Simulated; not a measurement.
System: AlCu₃, space group Fm-3m (No. 225).

Input of the run:
```
crystal:
  lattice:
    - [0.0, 2.8500014746, 2.8500014746]
    - [2.8500014746, 0.0, 2.8500014746]
    - [2.8500014746, 2.8500014746, 0.0]
  atoms:
    - { symbol: Al, position: [0.0, 0.0, 0.0] }
    - { symbol: Cu, position: [0.5, 0.5, 0.5] }
    - { symbol: Cu, position: [0.25, 0.25, 0.25] }
    - { symbol: Cu, position: [0.75, 0.75, 0.75] }
basis:
  ecutwfc: 420
kpoints:
  mp_grid: { grid: [12, 12, 12] }
hamiltonian:
  xc: lda
scf:
  occupations: { method: fermi_dirac, width: 0.15 }
output:
  eigenvalues: true
phonons:
  method: dfpt
  eigenvectors: true
  qmesh: [2, 2, 2]
  temperatures: { t_max: 1000, t_step: 100 }
  qpath:
    path:
      - [[0.0, 0.0, 0.0], [0.5, 0.0, 0.5], [0.625, 0.25, 0.625]]
      - [[0.375, 0.375, 0.75], [0.0, 0.0, 0.0], [0.5, 0.5, 0.5], [0.5, 0.25, 0.75], [0.5, 0.0, 0.5]]
    npoints: 8
```

Run as:
```bash
dft run input.yaml --threads 2 --pin off --max-ram 6144MiB --backend cpu --events-out ev --progress --plain --runs-dir out
```

Calculation: harmonic phonon frequencies at the irreducible points of a q mesh with atoms at rest in the given cell, q in fractions of the reciprocal cell vectors, no long-range term at q = 0, imaginary frequencies are negative, the first points where there are many; plane waves with PAW datasets. Level: LDA, no spin polarisation.

| setting | value |
| --- | --- |
| wave cutoff | 420 eV |
| k mesh | 12×12×12 |
| occupations | Fermi–Dirac |
| smearing width | 0.15 eV |
| pressure | 0 GPa |
| phonon method | linear response |
| q mesh | 2×2×2 |

What does the calculation give for the phonon frequencies at several wave vectors (in fractions of the reciprocal vectors of the given cell)?

Imaginary modes appear at (0 −0.5 −0.5), the softest at 35.9i cm⁻¹, so the structure is dynamically unstable. The highest mode among the wave vectors computed lies at 322.2 cm⁻¹, at (0 −0.5 −0.5).

```
           at  frequency (cm⁻¹)
      (0 0 0)               0.0
      (0 0 0)               0.0
      (0 0 0)               0.0
      (0 0 0)             166.4
      (0 0 0)             166.4
      (0 0 0)             166.4
      (0 0 0)             200.4
      (0 0 0)             200.4
      (0 0 0)             200.4
      (0 0 0)             305.6
      (0 0 0)             305.6
      (0 0 0)             305.6
   (0 0 -0.5)              87.0
   (0 0 -0.5)              87.0
   (0 0 -0.5)             103.4
   (0 0 -0.5)             103.4
   (0 0 -0.5)             135.3
   (0 0 -0.5)             150.9
   (0 0 -0.5)             215.1
   (0 0 -0.5)             222.6
   (0 0 -0.5)             222.6
   (0 0 -0.5)             310.2
   (0 0 -0.5)             310.2
   (0 0 -0.5)             314.3
(0 -0.5 -0.5)             -35.9
(0 -0.5 -0.5)             -35.9
(0 -0.5 -0.5)             170.2
(0 -0.5 -0.5)             170.2
(0 -0.5 -0.5)             179.6
(0 -0.5 -0.5)             180.9
(0 -0.5 -0.5)             181.8
(0 -0.5 -0.5)             198.2
(0 -0.5 -0.5)             198.2
(0 -0.5 -0.5)             304.3
(0 -0.5 -0.5)             322.2
(0 -0.5 -0.5)             322.2
```

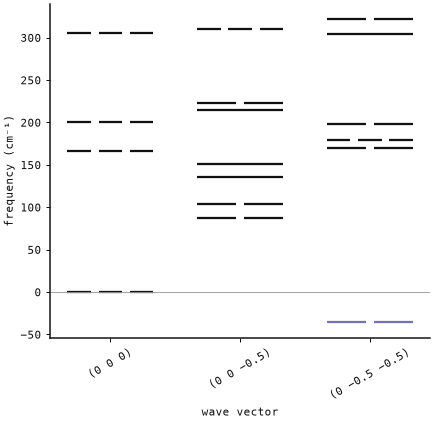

Imaginary frequencies are drawn as negative.

Keep in mind: metal sensitive to the k mesh; phonon interpolation lacks quadrupole term; vibrations at or below zero.

Timing: the LDA phonon run behind this took 5.9 min on 2 threads of virtual AMD Turin (Zen 5), with a peak memory of 2.2 GiB. The host was shared, so the time is rough. The program was a development build.
